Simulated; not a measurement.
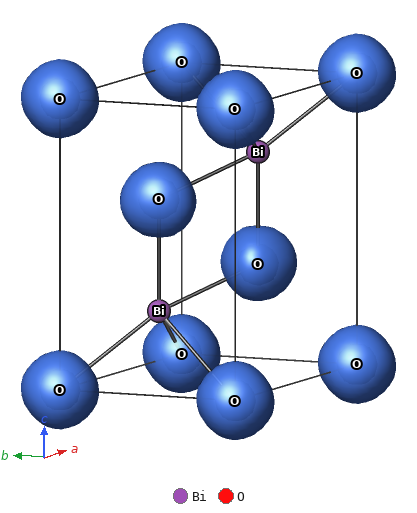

*Bi$_{2}$O$_{3}$. Isosurface of the electron localisation function at 0.75 (blue), seen at an oblique angle. Only the valence region is drawn (cores and ρ < 0.01 e/Å³ removed). Sticks mark near contacts.*

Space group P-3m1; a structure from a database of computed crystals, not necessarily the ambient phase; computed pressure about 13 GPa in this cell.

All numbers below come from DFT PBE, scalar-relativistic, plane waves, PAW.

In a PAW calculation such maps are meaningful between the atoms, not at the nuclei.

Input file:

```
crystal:
  lattice:
    - [3.6803109232, 0.0, 0.0]
    - [-1.8401554616, 3.1872427533, 0.0]
    - [0.0, 0.0, 6.1969075324]
  atoms:
    - { symbol: Bi, position: [0.6666666667, 0.3333333333, 0.7552216642] }
    - { symbol: Bi, position: [0.3333333333, 0.6666666667, 0.2447783358] }
    - { symbol: O, position: [0.6666666667, 0.3333333333, 0.3686653869] }
    - { symbol: O, position: [0.3333333333, 0.6666666667, 0.6313346131] }
    - { symbol: O, position: [0.0, 0.0, 0.0] }
basis:
  ecutwfc: 520.0
kpoints:
  mp_grid: { grid: [9, 9, 6] }
hamiltonian:
  xc: pbe
scf:
  occupations: { method: gaussian, width: 0.05 }
output:
  forces: true
  stress: true
  eigenvalues: true
  write_density: true
  write_potential: true
  elf: true
  volumetric_format: npy
relax:
  adjacent_minimum: "off"
  f_tol: 0.01
  max_steps: 30
```

Launched as:

```sh
dft run input.yaml --threads 1 --pin off --max-ram 2048MiB --backend cpu --events-out ev --progress --plain --runs-dir out
```

Below, planes, directions and counts refer to the conventional cell (a = 3.68 Å, b = 3.68 Å, c = 6.20 Å, α = 90.00°, β = 90.00°, γ = 120.00°).

The fields are those of the relaxed geometry.

**Where are the electrons localised?**

The ELF exceeds this value in three regions wrapped around O (the valence shell of each), counted in one cell of 5 atoms. Any copies at cell faces, edges or corners count once. Along the contacts the grid gives the following. Bi–O (2.28 Å): the ELF peaks at about 0.80 in the valence shell of O, 0.6 Å from its nucleus, and drops to about 0.20 between the two atoms (no shared electron pair shows on this line). Bi–O (2.38 Å): the ELF peaks at about 0.85 in the valence shell of O, 0.6 Å from its nucleus, and drops to about 0.20 between the two atoms (no shared electron pair shows on this line).

Run time: the PBE relaxation behind this (5 atoms in its input) needed 42 s (wall time) on one thread of Arm Neoverse V2, with a peak memory of 0.44 GiB. The host was shared with other jobs. The program was a development build.
